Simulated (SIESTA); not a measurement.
# TiPt: 7 runs along one coordinate

System: TiPt (Pm-3m, 2 atoms in the cell).
Method: Kohn-Sham DFT of a periodic cell, PBE, PseudoDojo 0.4 standard, converted to PSML, no spin polarisation (SIESTA 5.4.2).

The 7 runs differ only in the geometry, by an even scaling of the cell at fixed fractional positions. The structure derives from an entry of the Crystallography Open Database.

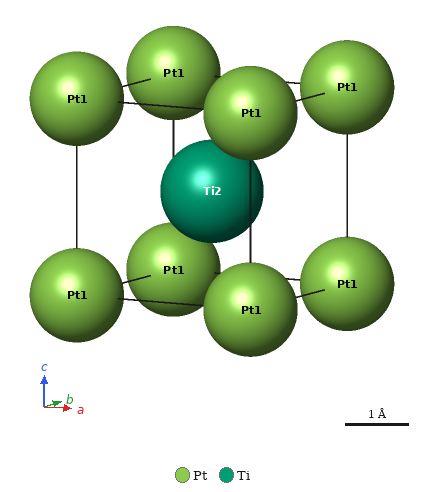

Figure 1. The structure of run 4 (spheres-only view of the cell of the calculation, seen at an oblique angle; atoms are numbered from 1 in the order of the input).

**Input of run 4**
```
SystemName                      TiPt
SystemLabel                     TiPt
NumberOfSpecies                 2
NumberOfAtoms                   2
%block ChemicalSpeciesLabel
  1  78 Pt
  2  22 Ti
%endblock ChemicalSpeciesLabel

LatticeConstant                 1.0 Ang
%block LatticeVectors
     3.1920000000     0.0000000000     0.0000000000
     0.0000000000     3.1920000000     0.0000000000
     0.0000000000     0.0000000000     3.1920000000
%endblock LatticeVectors
AtomicCoordinatesFormat         Ang
%block AtomicCoordinatesAndAtomicSpecies
     0.0000000000     0.0000000000     0.0000000000  1
     1.5960000000     1.5960000000     1.5960000000  2
%endblock AtomicCoordinatesAndAtomicSpecies

%block kgrid.MonkhorstPack
    8   0   0  0.0
    0   8   0  0.0
    0   0   8  0.0
%endblock kgrid.MonkhorstPack
XC.Functional                   GGA
XC.Authors                      PBE
PAO.BasisSize                   DZP
PAO.EnergyShift                 0.002 Ry
Mesh.Cutoff                     800 Ry
OccupationFunction              FD
ElectronicTemperature           0.05 eV
MaxSCFIterations                120
SCF.MustConverge                false
SCF.Mixer.Method                Pulay
SCF.Mixer.Weight                0.25
SCF.Mixer.History               8
SCF.DM.Tolerance                5.0e-05
SCF.H.Tolerance                 1.0e-03 eV
WriteForces                     true
Charge.Mulliken                 end
Charge.Hirshfeld                end
Charge.Voronoi                  end
SaveRho                         true
SaveElectrostaticPotential      true
```

Command:
```bash
siesta TiPt.fdf > TiPt.out 2>&1
```

Run 5 has the same physical settings and fractional positions; its lattice vectors (Å) are:
```
   3.213140    0.000000    0.000000
   0.000000    3.213140    0.000000
   0.000000    0.000000    3.213140
```

**Results, with one run withheld**

| run | volume per atom (Å³) | free energy per atom, from the lowest run given (meV) | pressure (GPa) |
| --- | --- | --- | --- |
| 1 | 15.286 | 26.40 | 11.10 |
| 2 | 15.611 | 8.67 | 6.44 |
| 3 | 15.936 | 0.16 | 2.03 |
| 4 | 16.261 | 0.00 | −1.69 |
| 5 | 16.587 | ? | ? |
| 6 | 16.912 | 20.30 | −8.07 |
| 7 | 17.237 | 39.42 | −10.70 |

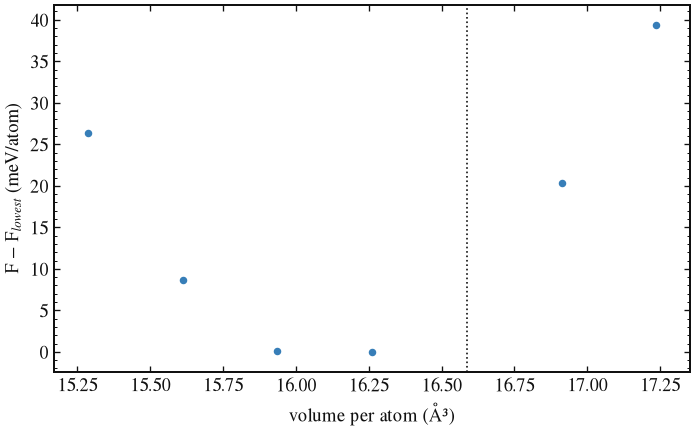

Figure 2. Free energy per atom of the runs given; the dotted line marks run 5.

What should run 5 give?

A cubic polynomial in V^(−2/3) (the Birch–Murnaghan form), fitted to the 6 runs given, misses them by at most 0.06 meV per atom. With x = V^(−2/3) − 0.15630 Å⁻², it reads F = −0.69293 − 831.53 x + 8.5753e+05 x² + 2.9929e+06 x³ (meV per atom). At run 5 it gives 6.94 meV per atom, and the run itself gives 6.94. The slope of the fit gives a pressure −dF/dV of −5.09 GPa there, and the run prints −5.05 GPa. The fit has its minimum at 16.108 Å³ per atom, where V d²F/dV² gives 187 GPa: the bulk modulus at this level, since symmetry fixes the shape and the positions.

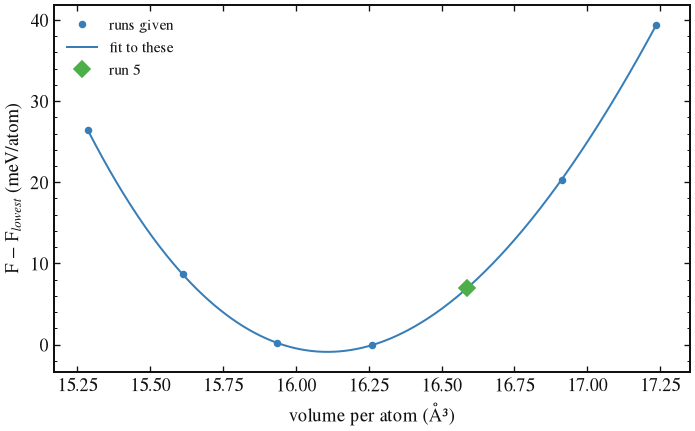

Figure 3. The fit and the withheld run.

**Some lines of the output (run 5)**
```
[...]
outcell: Cell volume (Ang**3)        :     33.1733
stepf: Fermi-Dirac step function
siesta: Etot    =     -5159.924264
siesta: FreeEng =     -5159.957654
        iscf     Eharris(eV)        E_KS(eV)     FreeEng(eV)     dDmax    Ef(eV) dHmax(eV)
siesta: E_KS(eV) =            -5169.7119
siesta: E_KS - E_eggbox =     -5169.7119
siesta: Etot    =     -5169.711904
siesta: FreeEng =     -5169.738718
siesta:         Fermi =      -5.215224
siesta: Cell volume =         33.173311 Ang**3
    Orbital volume contribution        =           2.753274 eV
```

Notes: Points of doubt noted for this run: mulliken charges of long orbitals. Spin–orbit coupling is left out, which matters for Pt. With a small basis of atomic orbitals these values can differ much from converged plane-wave results.

Timing: 7 timed runs behind this (PBE single point; inputs of 2 atoms) took 76 s to 1.8 min of wall time each (median 1.7 min), on one thread of Arm Neoverse V1. The hosts were shared with other jobs, which can slow a run.
